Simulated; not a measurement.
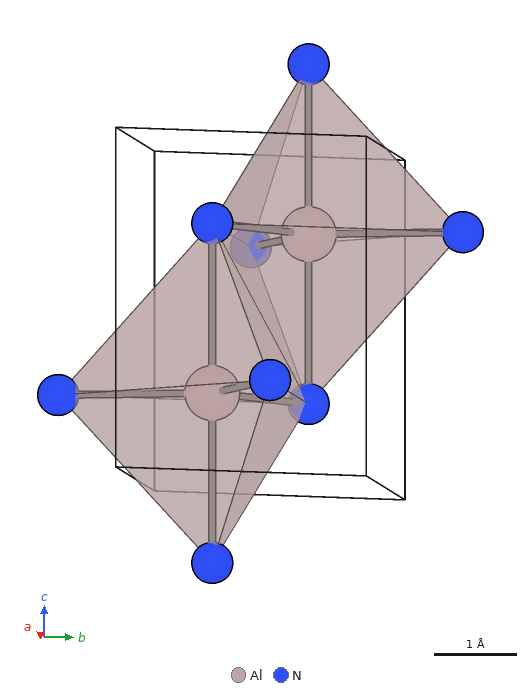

Reference structure: a symmetric starting cell of AlN. A polyhedral model of the cell of the calculation, seen from a free direction.

Theory: DFT r2SCAN, scalar-relativistic, plane waves, PAW. Set-up: plane-wave cutoff 500 eV; k-point mesh 9 × 9 × 6; occupations gaussian; smearing width 0.02 eV; no spin polarisation.

Change: The cell is strained by +2.2 % along c and +5.2 % across it (volume +13.1 %), the atoms keeping their fractional coordinates. No relaxation follows. The starting cell wasn't computed here and needn't be at equilibrium, so pressure and forces aren't due to the change alone.

What does the calculation give for the changed structure?

Answer. The pressure is −25.4 GPa (not all of it need come from the change, since the unchanged cell can be under pressure at this level too). The principal stresses (compression positive) are −21.6 GPa along c and −27.2 GPa across it. All forces vanish by symmetry. Among the bonded contacts that change: Al–N 1.912 → 2.012 Å, Al–N 2.094 → 2.140 Å. The space group stays P6_3/mmc (No. 194).

The changed structure in the same view:

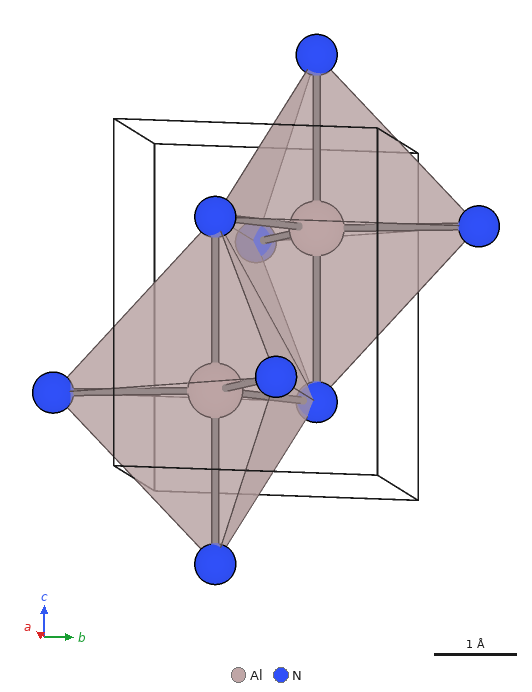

Run time: the r2SCAN single point behind this (4 atoms in its input) needed 3.4 s of wall time on one thread (processor not recorded). The program was a development build.
